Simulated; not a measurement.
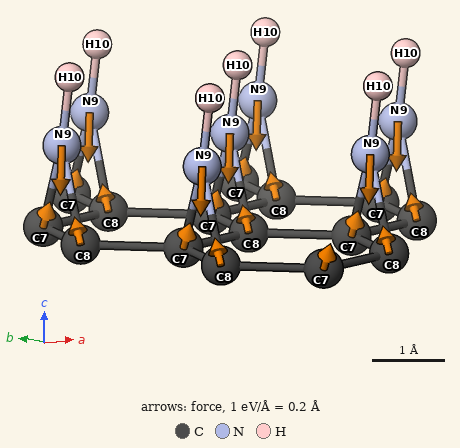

Starting geometry of a slab of composition HC8N (cut from the Fd-3m phase) with the computed forces as orange arrows. The picture is a ball-and-stick view of the atoms within 4.2 Å of the atom that moves most (axes of the 2 × 3 repeat of the cell, outlined in the plane, without the vacuum), seen from a free direction.

Case: NH put at a bridge C-C site. The slab is the (1 1 1) face of C with NH on it. 4 atoms are held fixed.

Computed with DFT PBEsol, scalar-relativistic, plane waves, PAW. (plane-wave cutoff 420 eV; k-point mesh 12 × 12 × 1; occupations gaussian; smearing width 0.05 eV; collinear spin; dipole correction; atoms relaxed in a fixed cell; force threshold 0.03 eV/Å; at most 70 steps)

### Is this structure relaxed? If not, where do the atoms go?

It isn't relaxed: the largest force vector, on N9, is 3.59 eV/Å. The final displacements have little in common with the starting forces (cosine between the two patterns 0.07). H10 moves most: 1.06 Å at 48° to the normal (−c side). Largest moves by element: H 1.06 Å, C 0.55 Å, N 0.55 Å. The cell stays as it was. Some distances before and after: N9–H10 1.020 → 1.062 Å, C7–C8 1.451 → 1.434 Å, C7–N9 1.473 → 1.462 Å, C7–C8 (another image) 1.451 → 1.459 Å. Among the angles between lasting bonds that change: C7–N9–H10 161.5° → 108.2°, C8–N9–H10 139.3° → 108.2°. Over 12 geometry steps the energy falls by 1.618 eV per cell of the calculation. Largest force component left free by the constraints: 3.6 eV/Å at the start, 0.012 eV/Å at the end. The program noted that the starting moments weren't kept. The run may lie on a higher electronic state than the lowest, so the end point isn't shown to be the ground-state structure. The run took 19 min on 2 threads of Arm Neoverse V2, with other jobs on the host, peak memory 0.87 GiB.

Limits of the set-up: the periodic images lie only 2.5 Å apart, so the values are limited by the cell's size.
